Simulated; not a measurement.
Ti3C2: several calculations on one system

**1. Relaxation**

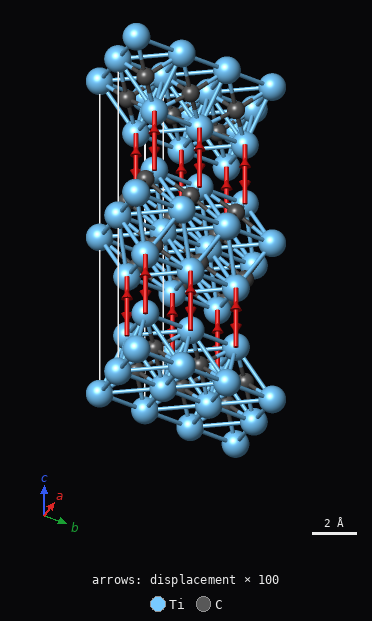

A relaxation of crystalline Ti3C2 (set up in P6_3/mmc). The starting structure is drawn; red arrows show the displacements (the part carried along by the change of the cell is left out), 100 times their true length.

The picture is a ball-and-stick view of the cell of the calculation, repeated 2 × 3 × 1 with one cell outlined, seen from a free direction.

Case: biaxial strain in the a-b plane of -2.0 %; c and atoms relaxed.

Computed with DFT r2SCAN, scalar-relativistic, plane waves, PAW. Settings: plane-wave cutoff 500 eV; k-point mesh 12 × 12 × 4; occupations gaussian; smearing width 0.1 eV; no spin polarisation; cell relaxed at fixed a, b, gamma; force threshold 0.008 eV/Å; at most 40 steps.

Atoms of which element are displaced furthest, and by how much?

Titanium: up to 0.023 Å, against 0.001 Å for carbon.

What happened in the run?

After 3 accepted moves (6 points after the start) the energy has fallen by 15.8 meV per cell of the calculation. Largest force component: 0.29 eV/Å at the start, under 0.0001 eV/Å at the end. Pressure: 6.67 GPa at the start and 6.51 GPa at the end. The line search rejected the trial steps at points 1, 4 of the run, counted from 0. At 1 point the geometry stayed and the basis and grid were re-selected for the new cell (energy shift of 0.5 meV per cell of the calculation at most each time). The largest moves relative to the cell, 0.023 Å, are those of Ti atoms. By element the largest moves are Ti 0.023 Å, C 0.001 Å. The drawn cell changes as follows: a = b unchanged at 3.003 Å, c 15.300 → 15.189 Å (−0.7 %); the volume changes by −0.7 %. Among the contacts that change: Ti–Ti 2.882 → 2.816 Å, C–Ti 2.038 → 2.045 Å, C–Ti 2.175 → 2.170 Å, Ti–Ti 2.948 → 2.952 Å. The space group stays P6_3/mmc (No. 194).

**2. Relaxation**

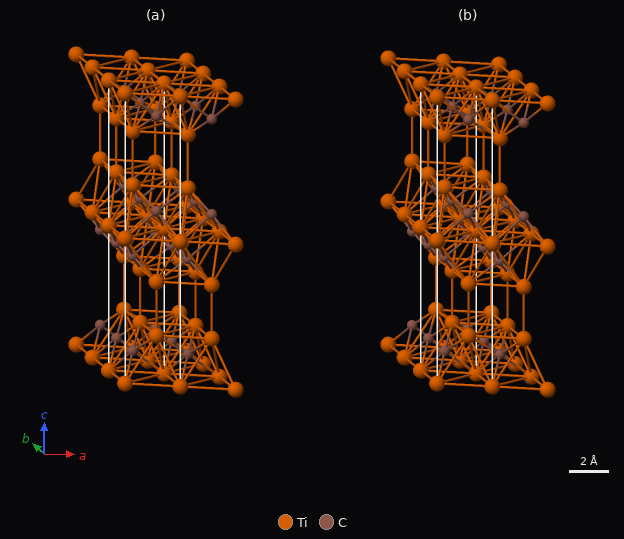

The structure of a crystal of Ti$_{3}$C$_{2}$ (set up in P6_3/mmc) before (left) and after (right) a relaxation, at one scale.

Style: ball-and-stick. Shown: the cell of the calculation, repeated 2 × 3 × 1 with one cell outlined, slightly off an axis.

Case: biaxial strain in the a-b plane of -4.0 %; c and atoms relaxed.

All numbers below come from an electronic-structure code, DFT r2SCAN, scalar-relativistic, plane waves, PAW. (plane-wave cutoff 500 eV; k-point mesh 12 × 12 × 4; occupations gaussian; smearing width 0.1 eV; no spin polarisation; cell relaxed at fixed a, b, gamma; force threshold 0.008 eV/Å; at most 40 steps)

**Describe what moved and what it gained.**

The largest moves relative to the cell, 0.025 Å, are those of Ti atoms. By element the largest moves are Ti 0.025 Å, C 0.003 Å. The drawn cell changes as follows: a = b unchanged at 2.941 Å, c 15.481 → 15.270 Å (−1.4 %); the volume changes by −1.4 %. Among the contacts that change: Ti–Ti 2.870 → 2.780 Å, C–Ti 2.157 → 2.148 Å, Ti–Ti 2.969 → 2.962 Å. The space group stays P6_3/mmc (No. 194). The energy falls by 2.9 meV per atom in 3 accepted moves (5 points after the start). Largest force component: 0.23 eV/Å at the start, 0.00069 eV/Å at the end. Pressure: 12.52 GPa at the start and 13.80 GPa at the end. The line search rejected the trial step at point 1 of the run, counted from 0. At 1 point the geometry stayed and the basis and grid were re-selected for the new cell (energy shift of 0.1 meV per atom at most each time). The run took 110 s on 2 threads of Arm Neoverse V2 (shared host), peak memory 0.91 GiB.

**3. A change**

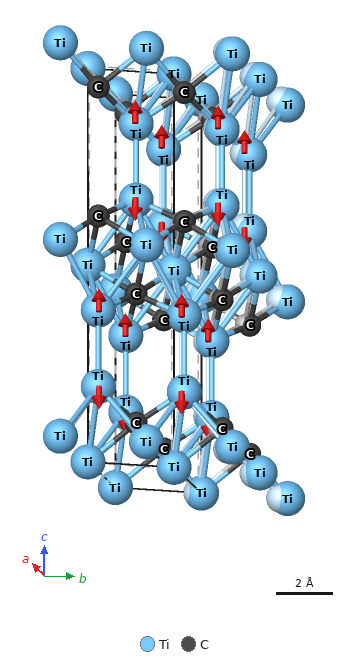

A crystal of Ti₃C₂ (set up in P6_3/mmc), drawn pale, and a changed version of it, drawn solid. The red arrows show how the atoms are displaced (without the part that the change of the cell carries along), magnified 20 times. A ball-and-stick model of the cell of the calculation, repeated 2 × 2 × 1 with one cell outlined, seen from a free direction.

Computed with an electronic-structure code, DFT r2SCAN, scalar-relativistic, plane waves, PAW. (plane-wave cutoff 500 eV; k-point mesh 12 × 12 × 4; occupations gaussian; smearing width 0.1 eV; no spin polarisation)

### Describe the change and its computed effect.

Biaxial strain in the a–b plane, +4.0 %, is applied. The c axis and the atoms are relaxed. The drawn cell changes as follows: a = b 3.064 → 3.187 Å (+4.0 %), c 15.119 → 14.990 Å (−0.8 %); the volume changes by +7.2 %. The largest moves relative to the cell, 0.044 Å, are those of Ti atoms. By element the largest moves are Ti 0.044 Å, C 0.002 Å. Among the bonded contacts that change: Ti–Ti 2.848 → 2.912 Å, C–Ti 2.194 → 2.246 Å, C–Ti 2.061 → 2.095 Å, Ti–Ti 2.946 → 2.939 Å. The space group stays P6_3/mmc (No. 194). Energy change: +51.4 meV per atom. The pressure goes from 0.0 to −10.3 GPa. The principal stresses (compression positive) are 0.0 GPa along c and −15.4 GPa across it.
